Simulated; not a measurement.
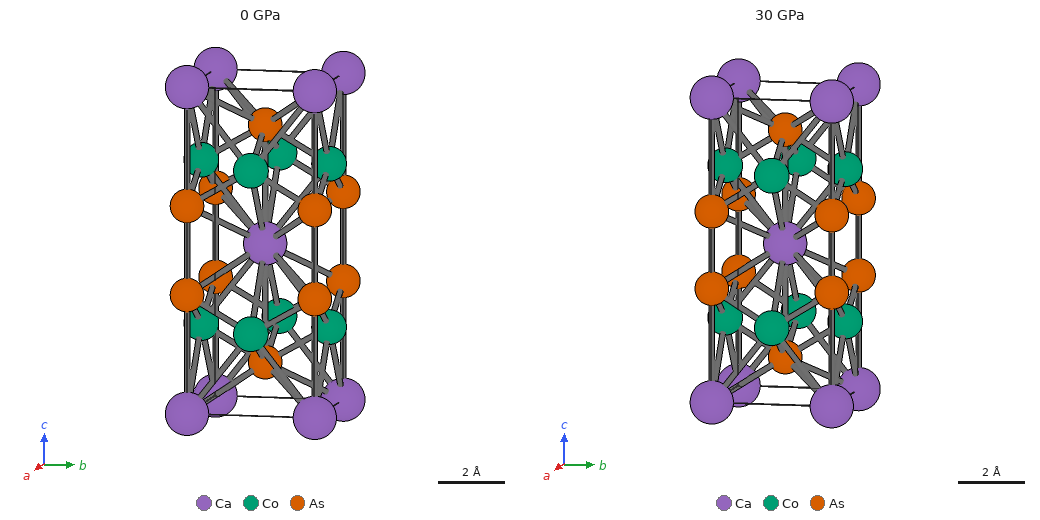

CaCo₂As₂, ThCr₂Si₂ type, space group I4/mmm (No. 139), relaxed (cell and atoms) under a series of hydrostatic pressures; the conventional cell is drawn at the lowest and the highest, to one scale (sticks follow a distance rule). The start was a structure listed in the Materials Project.

Alike in all runs: unnamed code; functional r2SCAN; potentials built-in PAW; cutoff 500 eV; k mesh 9 × 9 × 9 on the run's cell of 5 atoms; occupations fermi-dirac, width 0.05 eV; collinear spin, ferromagnetic start; no spin-orbit coupling.

| pressure (GPa) | volume (Å³/atom) | a (Å) | c (Å) | moment (μB/atom) |
| --- | --- | --- | --- | --- |
| 0.0 | 16.215 | 4.007 | 10.099 | 0.33 |
| 2.0 | 15.882 | 3.985 | 10.000 | 0.32 |
| 5.0 | 15.449 | 3.954 | 9.883 | 0.31 |
| 10.0 | 14.868 | 3.908 | 9.737 | 0.29 |
| 20.0 | ? | ? | ? | ? |
| 30.0 | 13.334 | 3.762 | 9.421 | 0.24 |

### Fit a third-order Birch-Murnaghan equation to the rows given and use it to fill in the volume that is left out.

The fit gives V0 = 16.21 Å³/atom, B0 = 91 GPa and B0′ = 5.3, which puts the volume at 20.0 GPa at 13.98 Å³/atom. The run gave volume 13.986 Å³/atom; a 3.827 Å; c 9.548 Å; moment 0.26 μB/atom.

### Which axis yields most up to 30 GPa?

The axes shrink nearly alike: a −6.1 %, c −6.7 %, against −17.8 % in volume.

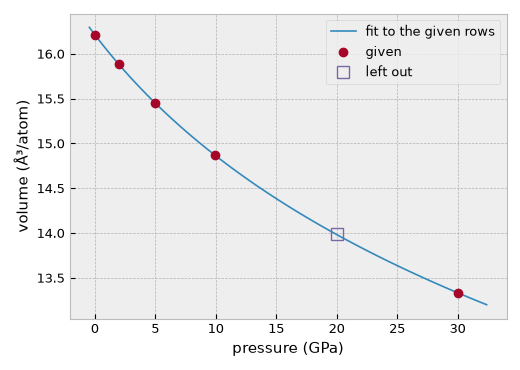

Volume against pressure, with the fit. The structure was kept in its own symmetry, so a change to another phase within this range wouldn't be seen.

Caveat: the magnetic or orbital state may not be the lowest; the plane-wave basis is chosen anew once the cell has moved, so the energies of steps on either side of that aren't comparable; the PAW data sets were made with another functional, which shifts forces and pressure a little.

Timing: 6 timed runs behind this (r2SCAN cell relaxation; inputs of 5 atoms) needed 96 s to 4.2 min of wall time each (median 2.8 min), on 2 threads of Intel Xeon 6975P-C (Granite Rapids). Launch command: `dft run input.yaml --threads 2 --pin off --max-ram 5632MiB --backend cpu --events-out ev --progress --plain --runs-dir out`. The hosts were shared, so the times are rough. The program was a development build.
